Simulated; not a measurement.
System: bcc Pt, space group Im-3m (No. 229), 1 atom in the primitive cell. The cell is scaled at fixed shape and fractional positions; at the middle volume, cubic a = 3.168 Å. Level of theory: PBE, built-in PAW, no spin polarisation, no spin-orbit coupling, 12×12×12 k mesh, 420 eV cutoff, Fermi-Dirac smearing of 0.05 eV.

It is a metal. At 15.90 Å³/atom some levels near the Fermi level are H triple above at +0.59 eV, N single above at +0.34 eV, P double below at −0.54 eV and Γ band bottom at −9.37 eV (named by k point, degeneracy and side).

How does each level move against the Fermi level from 14.95 Å³/atom to 16.86 Å³/atom?

H triple above goes from +0.68 to +0.52 eV, N single above goes from +0.16 to +0.51 eV, P double below goes from −0.57 to −0.51 eV and Γ band bottom goes from −10.01 to −8.80 eV. The Fermi level lies 10.01 eV above the band bottom at the smallest volume and 8.80 eV at the largest, a power law of about V^−1.07.

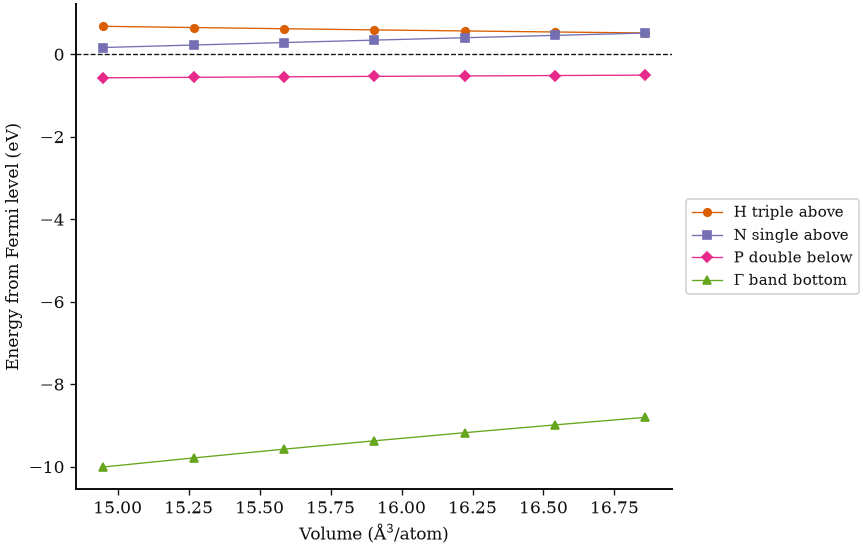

Levels at named k points against volume, from the Fermi level of each run. Each is named by its point, its degeneracy (spin aside) and its side of the Fermi level at the middle volume, where it is the nearest level on that side; the band bottom is the lowest valence level above the core-like shells.

| volume | H triple above (eV) | N single above (eV) | P double below (eV) | Γ band bottom (eV) |
| --- | --- | --- | --- | --- |
| 14.95 Å³/atom | 0.68 | 0.16 | −0.57 | −10.01 |
| 15.27 Å³/atom | 0.65 | 0.22 | −0.56 | −9.79 |
| 15.59 Å³/atom | 0.62 | 0.28 | −0.55 | −9.58 |
| 15.90 Å³/atom | 0.59 | 0.34 | −0.54 | −9.37 |
| 16.22 Å³/atom | 0.56 | 0.40 | −0.53 | −9.18 |
| 16.54 Å³/atom | 0.54 | 0.46 | −0.52 | −8.99 |
| 16.86 Å³/atom | 0.52 | 0.51 | −0.51 | −8.80 |

Spin-orbit coupling is left out, which matters for Pt. This isn't the form of Pt at room conditions, which is fcc. The Fermi level is that of this mesh and smearing. The pressure runs from 16 to −13 GPa along the series.

Timing: 7 timed runs behind this (PBE single point) needed 0.49 to 0.66 s of wall time each (median 0.51 s), on 2 threads of Arm Neoverse V2. Launch command: `dft run input.yaml --threads 2 --pin off --max-ram 5120MiB --backend cpu --events-out ev --progress --plain --runs-dir out`. The hosts were shared, and the program was a development build.
